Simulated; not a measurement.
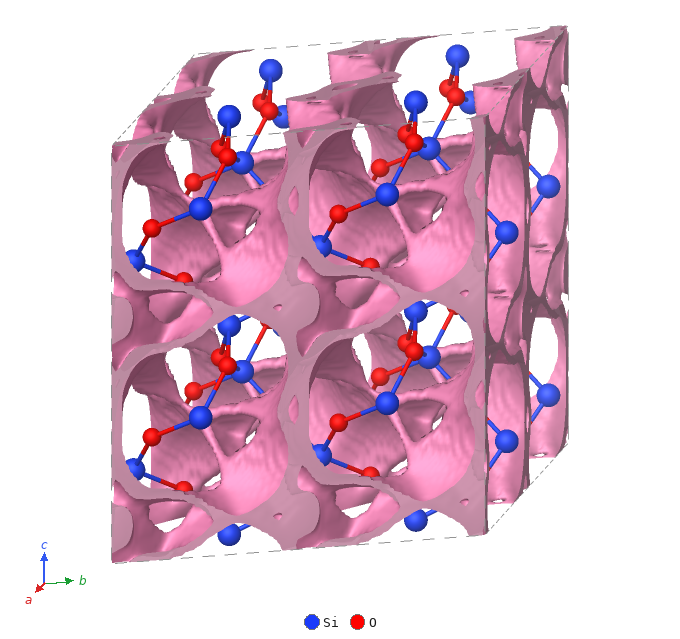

Bond-valence mismatch map for Li+ in SiO₂ (P3_121): the pink surface encloses the points where |V − 1| < 0.1 v.u. (2×2×2 cells, view slightly off an axis). Pale faces close the region where the drawn box cuts it.

At each point the valence sum V of a Li+ ion is computed from the anions within 5 Å (s = exp((R0 − d)/b), R0 fitted to published crystal structures with b = 0.37 Å; R0: Li+–O 1.449 Å). Points too close to the other cations are excluded (2.0 Å from Si). Li+ is a guest here, not part of the formula. This is an empirical screen for pathways, not an energy calculation.

Origin of the cell: the geometry relaxed with DFT, PBE, plane waves, PAW.

```
Si O
1.0
     5.02004    0.00000    0.00000
    -2.51002    4.34748    0.00000
     0.00000    0.00000    5.50948
Si O
3 6
Direct
  0.52347 0.52347 0.00000
  0.00000 0.47653 0.66667
  0.47653 0.00000 0.33333
  0.25576 0.41446 0.79457
  0.58554 0.84130 0.12791
  0.15870 0.74424 0.46124
  0.41446 0.25576 0.20543
  0.74424 0.15870 0.53876
  0.84130 0.58554 0.87209
```

**What pathways for Li+ does the map suggest at this level?**

The regions form a three-dimensional network.

**At which mismatch do paths open?**

Already below about 0.06 v.u. the regions form a three-dimensional network. These are grid estimates, good to about 0.1 v.u.

Timing: the PBE relaxation behind this (9 atoms in its input) took 26 s of wall time on 2 threads of AMD EPYC 7R13 (Zen 3), with a peak memory of 0.52 GiB. The command was `dft run input.yaml --threads 2 --pin off --max-ram 29491MiB --backend cpu --events-out ev --progress --plain --runs-dir out`. The host was shared, and the program was a development build.
